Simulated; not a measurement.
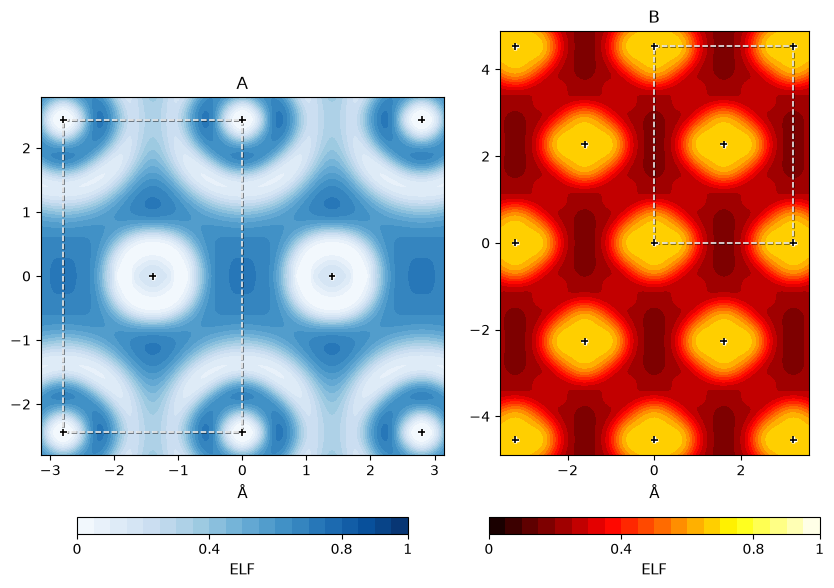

The electron localisation function of 2 systems, each on a plane through atoms (crosses mark nuclei in the plane).

Method: Kohn-Sham DFT of a periodic cell, PBE0, built-in PAW.

System 1: Pt, the (011̄) plane of the conventional cell. Space group Im-3m; a cell that goes back to a database of computed crystals (as listed there, or changed since), not necessarily the ambient phase; computed pressure about −16 GPa in this cell.

System 2: TiAl, the (011̄) plane of the conventional cell. Space group P4/mmm; computed pressure about 3 GPa in this cell.

```xyz
2
Lattice="2.7990 0.0000 0.0000 0.0000 2.7990 0.0000 0.0000 0.0000 4.0042" Properties=species:S:1:pos:R:3 pbc="T T T"
Ti    0.0000    0.0000    0.0000
Al    1.3995    1.3995    2.0021
```

Q: Match each panel to its system.

A: Panel A is system 2, TiAl: the plane holds Ti and Al. Ti–Ti (2.80 Å): the ELF is about 0.35 at the midpoint. Panel B is system 1, Pt: the plane holds Pt. Pt–Pt (2.78 Å): the ELF is about 0.30 at the midpoint (no shared electron pair shows on this line).

Timing: of two timed runs behind this (PBE0 single point), the shorter took 13 s of wall time and the longer 72 s, on 2 threads of AMD EPYC (Zen 3) or Intel Xeon at 2.5 GHz (Skylake/Cascade Lake). The hosts were shared with other jobs. The program was a development build.
